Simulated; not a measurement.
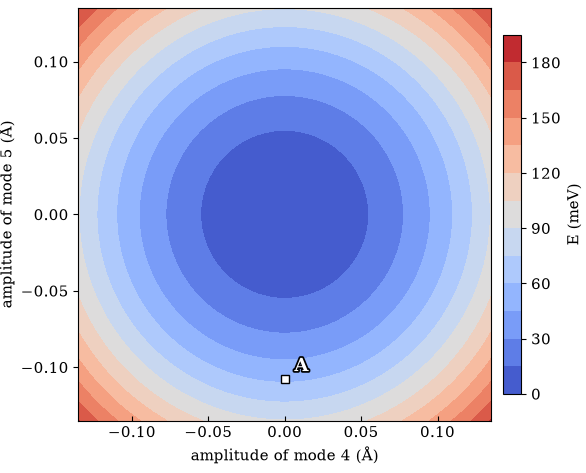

Al₂Cu (I4/mcm, No. 140; 6 atoms in the cell). The energy is mapped over two normal modes frozen in (zone-centre modes of the 6-atom cell of this scan). First axis: amplitude of mode 4 (138 cm⁻¹), largest displacement. Second axis: amplitude of mode 5 (138 cm⁻¹), largest displacement. Nothing is relaxed (the cell and all other modes fixed). Grid: 11 × 11 points; 21 points were computed and 100 follow by symmetry. Points are written as (first, second). All energies are given in meV per cell relative to the lowest grid point. Computed with an electronic-structure code, DFT PBE, scalar-relativistic, plane waves, PAW. Settings: cutoff 520 eV, k-mesh 10×10×10, gaussian smearing 0.15 eV, no spin polarisation.

The picture shows filled contours, the point A. Between grid points the surface is interpolated.

### Which way does the force act at A, and how strong is it?

A, at (0.000 Å, −0.108 Å), is not a stationary point. The computed force is nearly zero along the first coordinate and 1100 meV for each Å towards larger values of the second coordinate.

PAW datasets: the set soft_1.

Timing: the run behind this (6 atoms in its input) took 5.8 min of wall time on 4 threads of AMD EPYC 7B13 (Zen 3). Command: `dft run input.yaml --threads 4 --pin off --max-ram 8192MiB --backend cpu --events-out ev --progress --plain --runs-dir out`. The host was shared, and the program was a development build.
